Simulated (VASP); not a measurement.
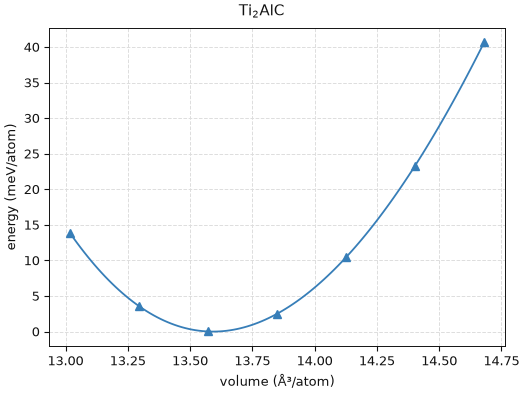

The picture above shows the energy against volume for Ti₂AlC, space group P6_3/mmc (No. 194).

Structure:
```xyz
8
Lattice="3.0574 0.0000 0.0000 -1.5287 2.6478 0.0000 0.0000 0.0000 13.6860" Properties=species:S:1:pos:R:3 pbc="T T T"
Ti    0.0000    1.7652    5.6932
Ti    1.5287    0.8826   12.5362
Ti    1.5287    0.8826    7.9928
Ti    0.0000    1.7652    1.1498
Al    1.5287    0.8826    3.4215
Al    0.0000    1.7652   10.2645
C     0.0000    0.0000    6.8430
C     0.0000    0.0000    0.0000
```

How it was computed, with VASP 6.6.1: plane-wave DFT, no spin polarisation; energies at scaled volumes of the given cell, shape and fractions fixed, counted from the fit's minimum, third-order Birch-Murnaghan fit. Level: PBEsol.

k mesh 10×10×2; occupations Fermi–Dirac; smearing width 0.05 eV; potentials VASP PAW PBE potentials, recommended; wave cutoff 520 eV.

From this curve and the settings, what does the calculation give for the pressure at the same points?

The pressure falls from 7.95 GPa at volume 13.02 Å³/atom to −11.27 GPa at 14.68 Å³/atom, and changes sign near 13.59 Å³/atom.

| volume (Å³/atom) | pressure (GPa) |
| --- | --- |
| 13.02 | 7.95 |
| 13.30 | 3.88 |
| 13.57 | 0.20 |
| 13.85 | −3.12 |
| 14.13 | −6.12 |
| 14.40 | −8.83 |
| 14.68 | −11.27 |

Keep in mind: the atomic fractions, and in a volume scan the shape, are frozen while scaling, which makes layered, chain and framework solids too stiff.

Wall time of the runs with 8 atoms in the input: PBEsol equation of state (7 runs), 75 s to 10 min each; PBEsol single point, 85 s. They ran on 2 MPI ranks of Intel Xeon Platinum 8259CL (Skylake/Cascade Lake). Launch command: `mpirun -np 2 vasp_std > vasp.out`. This isn't a like-for-like benchmark. The hosts were shared, so the times are rough.
